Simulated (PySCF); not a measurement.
# Charges calculation, with input and output: CuO

The run: charges calculation of CuO (P-6m2, 2 atoms in the cell). Method and program: Kohn-Sham DFT of a periodic cell in Gaussian orbitals, PBE0(a), pob-dzvp-rev2 (all-electron), no spin polarisation (PySCF 2.14.0).

The structure was built on a prototype by a generator; it need not be a known phase. It belongs to a series of runs on one base structure; here: exact exchange share = 0.5.

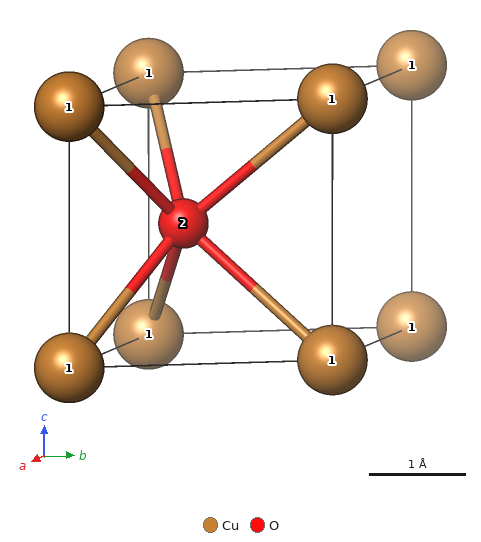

*The structure as given in the input (ball-and-stick view of the cell of the calculation, seen slightly off an axis; atoms are numbered from 1 in the order of the input).*

## Key numbers

| quantity | value |
| --- | --- |
| outcome | converged |
| space group (tolerance 0.01 Å) | P-6m2 (187) |
| electrons in bands | 37 |
| free energy | −46671.0920 eV |
| total energy | −46671.0920 eV |
| Fermi energy | 11.375 eV |
| gap on the k-point mesh | none (metallic) |
| hardware | 4 threads of Intel Xeon (Sapphire Rapids), 64 GiB of memory available, shared host |
| wall time | 20 s (CPU time 74 s) |
| peak memory | 1 GiB |

## Remarks

Points of doubt noted for this run: coarse mesh; mesh coarse for exact exchange. The run has no spin polarisation, so a magnetic state may lie lower. The k-point mesh may be coarse for a cell of this size, so the results may not be converged.

## Input file
```python
import json
import numpy as np
from pyscf.pbc import gto, scf, dft, df
from pyscf.pbc.tools import pyscf_ase
from ase.spacegroup import crystal

atoms = crystal(['Cu', 'O'], [[0.0, 0.0, 0.0], [0.6666666667, 0.3333333333, 0.5]],
                spacegroup=187, setting=1, cellpar=[2.83632511, 2.83632511, 2.76811278, 90.0, 90.0, 120.0], primitive_cell=True)  # P-6m2: Cu 1a, O 1f
cell = pyscf_ase.cell_from_ase(atoms)
cell.basis = 'pob-dzvp-rev2'
cell.exp_to_discard = 0.1
cell.precision = 1e-08
cell.max_memory = 5040  # MB
cell.verbose = 4
cell.build()

res = {}
kpts = cell.make_kpts([2, 2, 2])
mf = dft.KRKS(cell, kpts, xc='0.5*HF + 0.5*GGA_X_PBE, GGA_C_PBE', exxdiv='ewald')
mf = mf.density_fit()
mf.with_df._cderi = 'cderi.h5'  # three-centre integrals saved by an earlier run on this cell, basis and mesh
mf = mf.smearing(sigma=0.00183747, method='fermi')  # hartree
mf.conv_tol = 1e-07
mf.max_cycle = 60

mf.kernel()
res.update(converged=bool(mf.converged), e_tot=mf.e_tot, nelec=cell.nelectron, nao=cell.nao, mesh=list(map(int, cell.mesh)), a=cell.lattice_vectors().tolist(), coords=cell.atom_coords().tolist(),
           mo_energy=[np.real(x).tolist() for x in mf.mo_energy], mo_occ=[np.real(x).tolist() for x in mf.mo_occ])
res.update(e_free=mf.e_free, e_zero=mf.e_zero)
res.update(kpts=cell.get_scaled_kpts(kpts).tolist())
res['parts'] = {k: float(np.real(v)) for k, v in mf.scf_summary.items() if np.isscalar(v)}
json.dump(res, open('results.json', 'w'))
if not mf.converged:
    raise SystemExit('SCF not converged')

print('levels (eV)')
for i, kp in enumerate(res['kpts'][:40]):
    print('k %7.4f %7.4f %7.4f  ' % tuple(kp), ' '.join('%.3f' % (x * 27.211386) for x in res['mo_energy'][i][:24]))

# Mulliken populations
dm, s = np.asarray(mf.make_rdm1()), np.asarray(mf.get_ovlp())
sites = cell.aoslice_by_atom()[:, 2:]
tot = np.einsum('kij,kji->i', dm, s).real / len(kpts)
res['mulliken'] = [cell.atom_charge(i) - tot[a0:a1].sum() for i, (a0, a1) in enumerate(sites)]
print('Mulliken charges', np.round(res['mulliken'], 5))
res['meta_lowdin'] = mf.mulliken_meta()[1].tolist()
res['done'] = True
json.dump(res, open('results.json', 'w'))
```

Launch command:
```bash
OMP_NUM_THREADS=4 python -u run.py > log
```

## Log
```
UserWarning: Electron number 37 and spin 0 are not consistent in cell

  warnings.warn('Electron number %d and spin %d are not consistent '
Discarded 0 diffused primitive functions, 0 contracted functions

PySCF version 2.14.0

[INPUT] verbose = 4
[INPUT] num. atoms = 2
[INPUT] num. electrons = 37
[INPUT] charge = 0
[INPUT] spin (= nelec alpha-beta = 2S) = 0
[INPUT] symmetry False subgroup None
[INPUT] Mole.unit = angstrom
[INPUT] Symbol           X                Y                Z      unit          X                Y                Z       unit  Magmom
[INPUT]  1 Cu     0.000000000000   0.000000000000   0.000000000000 AA    0.000000000000   0.000000000000   0.000000000000 Bohr   0.0
[INPUT]  2 O      1.418162555142   0.818776532802   1.384056390000 AA    2.679938829331   1.547263404217   2.615487518054 Bohr   0.0

nuclear repulsion = -287.775585792083
number of shells = 17
number of NR pGTOs = 97
number of NR cGTOs = 45
basis = pob-dzvp-rev2
ecp = {}
lattice vectors  a1 [5.359877658, 0.000000000, 0.000000000]
                 a2 [-2.679938829, 4.641790213, 0.000000000]
                 a3 [0.000000000, 0.000000000, 5.230975036]
dimension = 3
low_dim_ft_type = None
Cell volume = 130.144
exp_to_discard = 0.1
rcut = 16.966177135676958 (nimgs = [4 4 4])
precision = 1e-08
pseudo = None
ke_cutoff = 4957249.470686524
    = [5375 5375 5245] mesh (151531328125 PWs)

******** <class 'pyscf.pbc.scf.smearing.SmearingKRKS'> ********
method = SmearingKRKS
initial guess = minao
damping factor = 0
level_shift factor = 0
DIIS = <class 'pyscf.scf.diis.CDIIS'>
diis_start_cycle = 1
diis_space = 8
diis_damp = 0
SCF conv_tol = 1e-07
SCF conv_tol_grad = None
SCF max_cycles = 60
direct_scf = True
direct_scf_tol = 1e-13

******** PBC SCF flags ********
N kpts = 8
Exchange divergence treatment (exxdiv) = ewald
    madelung (= occupied orbital energy shift) = 0.2820180215694749
    Total energy shift due to Ewald probe charge = -1/2 * Nelec*madelung = -5.21733339904
Smearing method = fermi
DF object = <pyscf.pbc.df.df.GDF object>
XC functionals = 0.5*HF + 0.5*GGA_X_PBE, GGA_C_PBE
small_rho_cutoff = 0
radial grids:
    Treutler-Ahlrichs [JCP 102, 346 (1995); DOI:10.1063/1.469408] (M4) radial grids

becke partition: Becke, JCP 88, 2547 (1988); DOI:10.1063/1.454033
pruning grids: <function nwchem_prune>
grids dens level: 3
symmetrized grids: False
atomic radii adjust function: <function treutler_atomic_radii_adjust>
Set gradient conv threshold to 0.000316228

******** <class 'pyscf.pbc.df.rsdf_builder._RSNucBuilder'> ********
mesh = [11 11 11] (1331 PWs)
ke_cutoff = 17.17750153759378
omega = 0.5071508357360249
exclude_d_aux = False
exclude_dd_block = True
j2c_eig_always = False
has_long_range = True
tot grids = 34698
cell vol = 130.143665  sum(weights) = 130.134254
nelec by numeric integration = 36.999949776862124
init E= -1719.64236496145
    sigma = 0.00183747  Optimized mu = 0.593941805708  entropy = 0.687911458058
nelec by numeric integration = 36.99997672830555
    Total E(T) = -1713.43894782644  Free energy = -1713.44021184311  E0 = -1713.43957983477
cycle= 1 E= -1713.43894782644  delta_E=  6.2  |g|= 6.89  |ddm|= 8.83
    sigma = 0.00183747  Optimized mu = 0.604534613738  entropy = 0.683262899761
nelec by numeric integration = 36.99997032719967
    Total E(T) = -1710.96650216657  Free energy = -1710.96775764165  E0 = -1710.96712990411
cycle= 2 E= -1710.96650216657  delta_E= 2.47  |g|= 9.42  |ddm|= 14.2
    sigma = 0.00183747  Optimized mu = 0.332609443718  entropy = 0.475936864872
nelec by numeric integration = 36.9999538681908
    Total E(T) = -1714.88130395342  Free energy = -1714.88217847313  E0 = -1714.88174121327
cycle= 3 E= -1714.88130395342  delta_E= -3.91  |g|= 2.29  |ddm|= 12.9
    sigma = 0.00183747  Optimized mu = 0.409173557081  entropy = 0.349413191044
nelec by numeric integration = 36.99993604708919
    Total E(T) = -1715.09122307747  Free energy = -1715.09186511372  E0 = -1715.0915440956
cycle= 4 E= -1715.09122307747  delta_E= -0.21  |g|= 0.897  |ddm|= 2.73
    sigma = 0.00183747  Optimized mu = 0.386244362379  entropy = 0.346238588054
nelec by numeric integration = 36.999937871634714
    Total E(T) = -1715.11886676961  Free energy = -1715.11950297263  E0 = -1715.11918487112
cycle= 5 E= -1715.11886676961  delta_E= -0.0276  |g|= 0.297  |ddm|= 0.605
    sigma = 0.00183747  Optimized mu = 0.403274748319  entropy = 0.254672446269
nelec by numeric integration = 36.99993877760424
    Total E(T) = -1715.12480015532  Free energy = -1715.1252681083  E0 = -1715.12503413181
cycle= 6 E= -1715.12480015532  delta_E= -0.00593  |g|= 0.0619  |ddm|= 0.748
    sigma = 0.00183747  Optimized mu = 0.406712013487  entropy = 1.49318786079e-10
nelec by numeric integration = 36.99993912007618
    Total E(T) = -1715.13088757881  Free energy = -1715.13088757881  E0 = -1715.13088757881
cycle= 7 E= -1715.13088757881  delta_E= -0.00609  |g|= 0.02  |ddm|= 0.559
    sigma = 0.00183747  Optimized mu = 0.41851176683  entropy = 5.89291182001e-16
nelec by numeric integration = 36.99993893720948
    Total E(T) = -1715.13097341897  Free energy = -1715.13097341897  E0 = -1715.13097341897
cycle= 8 E= -1715.13097341897  delta_E= -8.58e-05  |g|= 0.00383  |ddm|= 0.0874
    sigma = 0.00183747  Optimized mu = 0.418556883273  entropy = 6.77185091155e-14
nelec by numeric integration = 36.99993892374691
    Total E(T) = -1715.13098014043  Free energy = -1715.13098014043  E0 = -1715.13098014043
cycle= 9 E= -1715.13098014043  delta_E= -6.72e-06  |g|= 0.0038  |ddm|= 0.0216
    sigma = 0.00183747  Optimized mu = 0.418391612296  entropy = 5.41265630129e-14
nelec by numeric integration = 36.99993887980516
    Total E(T) = -1715.13098792206  Free energy = -1715.13098792206  E0 = -1715.13098792206
cycle= 10 E= -1715.13098792206  delta_E= -7.78e-06  |g|= 0.00233  |ddm|= 0.0311
    sigma = 0.00183747  Optimized mu = 0.418116804006  entropy = 2.08920274103e-14
nelec by numeric integration = 36.99993879252511
    Total E(T) = -1715.13099634823  Free energy = -1715.13099634823  E0 = -1715.13099634823
cycle= 11 E= -1715.13099634823  delta_E= -8.43e-06  |g|= 0.000473  |ddm|= 0.0639
    sigma = 0.00183747  Optimized mu = 0.4180533198  entropy = 2.10387081275e-14
nelec by numeric integration = 36.99993876467212
    Total E(T) = -1715.13099714681  Free energy = -1715.13099714681  E0 = -1715.13099714681
cycle= 12 E= -1715.13099714681  delta_E= -7.99e-07  |g|= 0.000115  |ddm|= 0.0227
    sigma = 0.00183747  Optimized mu = 0.418045763974  entropy = 2.14847289119e-14
nelec by numeric integration = 36.99993876113943
    Total E(T) = -1715.13099716931  Free energy = -1715.13099716931  E0 = -1715.13099716931
cycle= 13 E= -1715.13099716931  delta_E= -2.25e-08  |g|= 6.52e-05  |ddm|= 0.00301
    sigma = 0.00183747  Optimized mu = 0.418041604221  entropy = 2.11143070759e-14
```

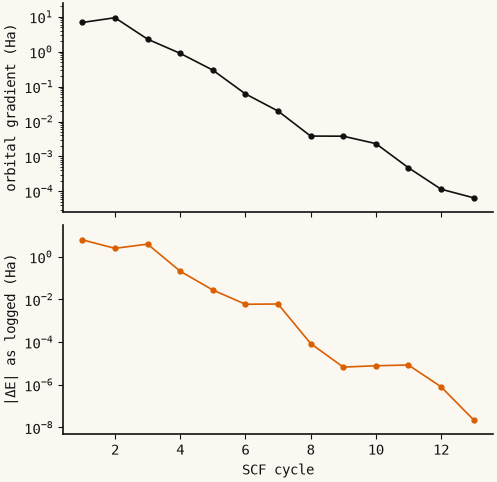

*Convergence of the self-consistent field: orbital gradient and size of the energy change against the SCF cycle.*

The residual falls almost steadily, with no more than small rises.

```
nelec by numeric integration = 36.99993876077341
    Total E(T) = -1715.13099717519  Free energy = -1715.13099717519  E0 = -1715.13099717519
Extra cycle  E= -1715.13099717519  delta_E= -5.88e-09  |g|= 6.27e-05  |ddm|= 0.000738
converged SCF energy = -1715.13099717519
levels (eV)
k  0.0000  0.0000  0.0000   -8831.770 -1060.835 -926.367 -926.302 -926.199 -518.676 -109.107 -66.269 -66.179 -66.054 -12.574 4.405 4.539 4.573 6.177 6.515 7.002 8.734 9.119 16.697 32.147 34.069 34.078 38.405
k  0.0000  0.0000  0.5000   -8831.770 -1060.835 -926.366 -926.302 -926.199 -518.672 -109.105 -66.292 -66.187 -66.056 -11.506 1.002 5.154 5.426 5.488 5.492 6.313 9.111 13.059 22.927 26.372 37.941 38.011 40.132
k  0.0000  0.5000  0.0000   -8831.772 -1060.835 -926.367 -926.301 -926.199 -518.676 -109.104 -66.259 -66.205 -66.063 -11.187 1.879 4.377 4.809 5.792 6.578 6.659 7.067 9.350 23.574 26.320 32.613 35.200 35.893
k  0.0000  0.5000  0.5000   -8831.773 -1060.835 -926.367 -926.303 -926.199 -518.677 -109.102 -66.279 -66.212 -66.068 -10.600 2.393 3.327 4.052 6.055 6.273 6.457 7.930 13.298 21.250 29.534 29.895 32.344 36.244
k  0.5000  0.0000  0.0000   -8831.772 -1060.835 -926.367 -926.302 -926.198 -518.676 -109.104 -66.260 -66.186 -66.082 -11.207 1.798 4.235 4.698 5.853 6.748 6.894 7.232 9.172 23.538 26.222 32.570 35.228 35.918
k  0.5000  0.0000  0.5000   -8831.773 -1060.835 -926.367 -926.302 -926.200 -518.678 -109.102 -66.281 -66.196 -66.085 -10.622 2.384 3.092 4.337 6.033 6.250 6.521 7.587 13.729 21.254 29.438 29.901 32.300 36.146
k  0.5000  0.5000  0.0000   -8831.772 -1060.835 -926.367 -926.301 -926.199 -518.676 -109.104 -66.259 -66.203 -66.064 -11.189 1.870 4.364 4.799 5.799 6.604 6.663 7.086 9.336 23.570 26.310 32.609 35.202 35.896
k  0.5000  0.5000  0.5000   -8831.773 -1060.835 -926.367 -926.303 -926.199 -518.677 -109.102 -66.279 -66.211 -66.070 -10.602 2.393 3.303 4.077 6.050 6.275 6.461 7.900 13.341 21.251 29.525 29.895 32.340 36.234
Mulliken charges [ 0.95602 -0.95602]
 ** Mulliken pop on meta-lowdin orthogonal AOs **
 ** Mulliken pop  **
pop of  0 Cu 1s           1.99999
pop of  0 Cu 2s           1.99984
pop of  0 Cu 3s           1.99930
pop of  0 Cu 4s           0.37379
pop of  0 Cu 5s           0.00194
pop of  0 Cu 2px          1.99999
pop of  0 Cu 2py          1.99999
pop of  0 Cu 2pz          1.99999
pop of  0 Cu 3px          1.99992
pop of  0 Cu 3py          1.99992
pop of  0 Cu 3pz          1.99994
pop of  0 Cu 4px          0.01326
pop of  0 Cu 4py          0.01341
pop of  0 Cu 4pz          0.01104
pop of  0 Cu 3dxy         1.98745
pop of  0 Cu 3dyz         1.78086
pop of  0 Cu 3dz^2        1.98999
pop of  0 Cu 3dxz         1.84208
pop of  0 Cu 3dx2-y2      1.98750
pop of  0 Cu 4dxy         0.00188
pop of  0 Cu 4dyz         0.00171
pop of  0 Cu 4dz^2        0.00080
pop of  0 Cu 4dxz         0.00152
pop of  0 Cu 4dx2-y2      0.00189
pop of  0 Cu 4f-3         0.00000
pop of  0 Cu 4f-2         0.00002
pop of  0 Cu 4f-1         0.00001
pop of  0 Cu 4f+0         0.00001
pop of  0 Cu 4f+1         0.00001
pop of  0 Cu 4f+2         0.00002
pop of  0 Cu 4f+3         0.00001
pop of  1 O 1s            1.99996
pop of  1 O 2s            1.90071
pop of  1 O 3s            0.00678
pop of  1 O 2px           1.63442
pop of  1 O 2py           1.52974
pop of  1 O 2pz           1.87318
pop of  1 O 3px           0.01224
pop of  1 O 3py           0.01254
pop of  1 O 3pz           0.01911
pop of  1 O 3dxy          0.00086
pop of  1 O 3dyz          0.00054
pop of  1 O 3dz^2         0.00038
pop of  1 O 3dxz          0.00055
pop of  1 O 3dx2-y2       0.00090
 ** Mulliken atomic charges  **
charge of    0Cu =      0.99192
charge of    1O =     -0.99192
```
